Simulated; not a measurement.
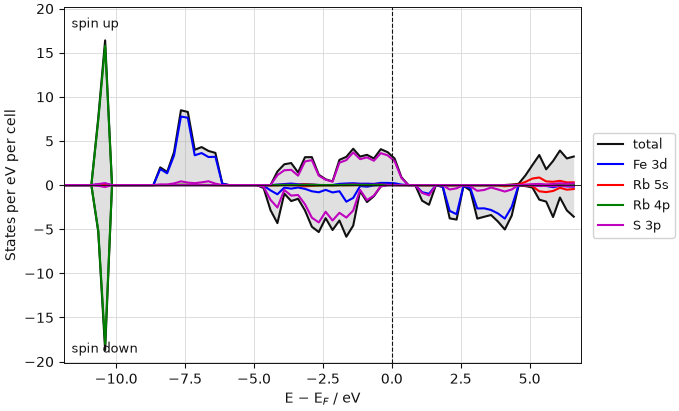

Density of states. Energies are counted from the Fermi level. The partial curves are projected on Löwdin-orthogonalised atomic shells; they sum to less than the total at higher energies, where shells without a projector contribute. Spin-down states are drawn negative.

The material is RbFeS₂, space group C2/c, 8 atoms in the cell.

Computed with an electronic-structure code: DFT with r2SCAN, PAW plane waves, Ueff = 5.75 eV on Fe d, spin-polarised, 3×3×4 k mesh, 500 eV cutoff.

Q: What is the density of states at the Fermi level?

A: It is a half-metal: only one spin has states at the Fermi level. The density of states at the Fermi level isn't well fixed here: it changes fast, and within 0.3 eV it runs from 1.3 to 4 per eV and cell.

Q: What do the unequal spin channels mean for the moment?

A: The two spin channels differ: the cell has a net moment of 8.0 μB, with spin up in the majority.

This magnetic state lies 89 meV an atom above the lowest one found. The cell is at 7 GPa in this functional.

Run time: the run behind this (8 atoms in its input) took 5.5 min of wall time on one thread (processor not recorded). The program was a development build.
